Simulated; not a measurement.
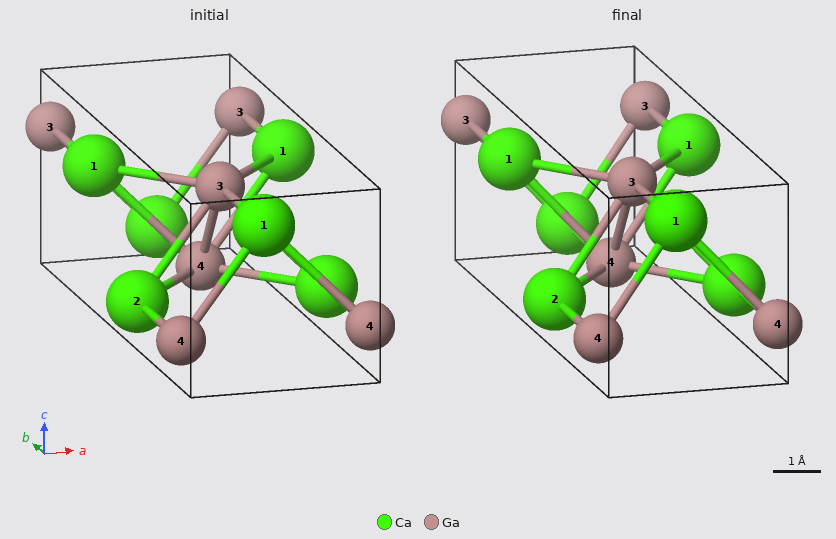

The structure of crystalline CaGa (set up in Cmcm) before (left) and after (right) a relaxation, at one scale.

A ball-and-stick model of the conventional cell (2 times the calculation's cell), seen from a free direction. Lengths and directions refer to the drawn axes.

Method: DFT PBE, scalar-relativistic, plane waves, PAW. (plane-wave cutoff 420 eV; k-point mesh 10 × 10 × 10; occupations gaussian; smearing width 0.1 eV; no spin polarisation; cell and atoms relaxed; force threshold 0.005 eV/Å; at most 80 steps)

Summarise the run.

Answer. The largest moves relative to the cell, 0.043 Å, are those of Ga3 and Ga4. Ga3 goes along −b. Largest moves by element: Ga 0.043 Å, Ca 0.029 Å. Cell: a 4.250 → 4.030 Å (−5.2 %), b 11.333 → 11.592 Å (+2.3 %), c 4.328 → 4.457 Å (+3.0 %). Volume −0.1 %. Some distances before and after: Ga3–Ga4 2.618 → 2.739 Å, Ca1–Ga4 3.163 → 3.138 Å, Ca1–Ga3 3.185 → 3.209 Å. The space group stays Cmcm (No. 63). The energy falls by 6.0 meV per atom in 7 accepted moves (10 points after the start). The largest force component goes from 0.15 to 0.00081 eV/Å. The pressure goes from 0.80 to 0.00 GPa. The line search rejected the trial steps at points 5, 7 of the run, counted from 0. At 1 point the geometry stayed and the basis and grid were re-selected for the new cell (energy shift of less than 0.05 meV per atom at most each time). The run took 5.6 min on 1 thread of Arm Neoverse V2 (shared host), peak memory 0.68 GiB.
